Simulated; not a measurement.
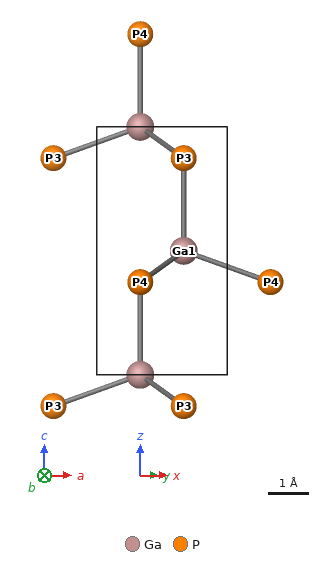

Energy scan for solid GaP (P6_3mc), in which the ratio of the cell's length along z to its lengths across, counted as 1 for the reference, is changed at fixed volume (a c/a path), with the atoms kept at their fractional coordinates. x, y and z are the Cartesian axes of the input. The picture shows the reference cell. The picture is a ball-and-stick view of the cell of the calculation, repeated 1 × 2 × 1 with one cell outlined, seen along the b axis.

All numbers below come from an electronic-structure code, DFT LDA, scalar-relativistic, plane waves, PAW. (plane-wave cutoff 420 eV; k-point mesh 12 × 12 × 6; occupations gaussian; smearing width 0.05 eV; no spin polarisation). Energies (free energies at the smearing named) are counted from the cell as listed in its source, which wasn't relaxed.

```
CELL_PARAMETERS angstrom
3.84172 0.00000 0.00000
-1.92086 3.32703 0.00000
0.00000 0.00000 6.33293
ATOMIC_POSITIONS crystal
Ga 0.66667 0.33333 0.50005
Ga 0.33333 0.66667 0.00005
P 0.66667 0.33333 0.87395
P 0.33333 0.66667 0.37395
```

Give the energy at each point (the relative ratio: 0.80, 0.85, 0.92, 0.96, 1.00, 1.05, 1.10, 1.20, 1.30).

Answer.
```
axial ratio over its reference value  energy change (meV/atom)
                                0.80                       476
                                0.85                       240
                                0.92                        59
                                0.96                        14
                                1.00                         0
                                1.05                        18
                                1.10                        64
                                1.20                       218
                                1.30                       414
```

Of the computed points the lowest is at the relative ratio 1.00, 0 meV/atom. The unrelaxed reference is under a pressure of −2.8 GPa. The distortion keeps the space group P6_3mc. At the relative ratio 1.30 the cell of the drawing goes a 3.842 → 3.520 Å, b 3.842 → 3.520 Å, c 6.333 → 7.543 Å. The band gap on the mesh, 1.20 eV in the reference, closes at 0.80, 0.85, 1.20, 1.30.

As a plot:

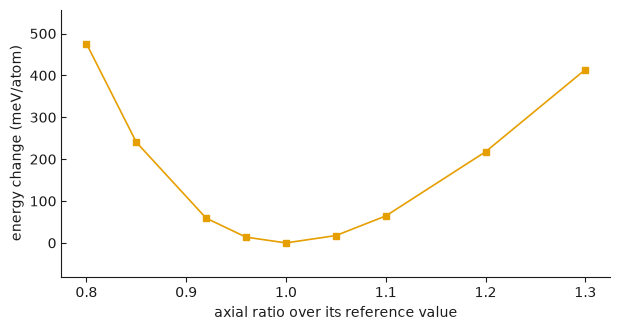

Timing: 9 of the runs behind this (LDA single point; inputs of 4 atoms) took 17 to 23 s of wall time each (median 22 s), on one thread of Intel Xeon at 2.5 GHz (Skylake/Cascade Lake). Launch command: `dft run input.yaml --threads 1 --pin off --max-ram 2560MiB --backend cpu --events-out ev --progress --plain --runs-dir out`. The hosts were shared, so the times are rough. The program was a development build.
